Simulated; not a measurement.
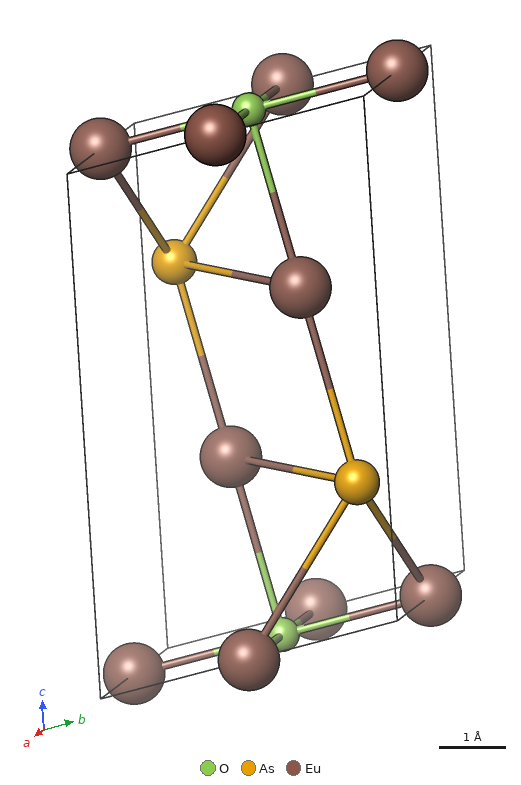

The crystal in a ball-and-stick representation, seen slightly off an axis. The simulation cell is drawn as a box.

```cif
data_structure
_symmetry_space_group_name_H-M 'P 1'
_symmetry_Int_Tables_number 1
_cell_length_a 4.8090
_cell_length_b 4.8090
_cell_length_c 8.8077
_cell_angle_alpha 74.157
_cell_angle_beta 74.157
_cell_angle_gamma 90.000
_cell_volume 187.90
loop_
_atom_site_label
_atom_site_type_symbol
_atom_site_fract_x
_atom_site_fract_y
_atom_site_fract_z
_atom_site_occupancy
O1 O 0.50000 0.50000 0.00000 1
As1 As 0.13560 0.13560 0.72880 1
As2 As 0.86440 0.86440 0.27120 1
Eu1 Eu 0.32610 0.32610 0.34780 1
Eu2 Eu 0.67390 0.67390 0.65220 1
Eu3 Eu 0.50000 0.00000 0.00000 1
Eu4 Eu 0.00000 0.50000 0.00000 1
```

Electronic-structure method: DFT, PAW plane waves, PBE+U. Parameters: a kinetic-energy cutoff of 420 eV, a 5×5×5 sampling of the Brillouin zone, Fermi-Dirac smearing of 0.1 eV, U_eff = 2.61 eV on Eu f, around-mean-field double counting, collinear spins.

### Which sites are magnetic, and in what arrangement?

In the lowest state found: ferromagnetic (within this cell). Site moments: 4 Eu +6.5 to +6.8 μB. The net spin moment of the whole cell is 28.0 μB, including what lies between the atoms and on sites without an arrow.

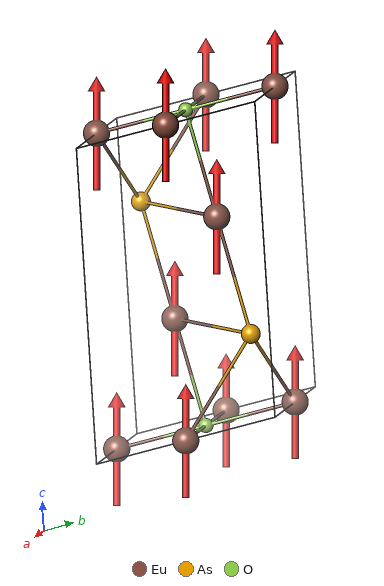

Arrows are the site magnetic moments above 0.25 μB (those induced on non-metal atoms are left out); longer means larger, and red and blue are up and down (without spin-orbit coupling the axis itself is arbitrary).

The structure is a structure as deposited in the Crystallography Open Database, scaled to 101.0 % of the listed volume; no relaxation was done. It was run through an electronic-structure code as a DFT input.

Timing: the run behind this (7 atoms in its input) needed 4.2 min on one thread (processor not recorded). The program was a development build.
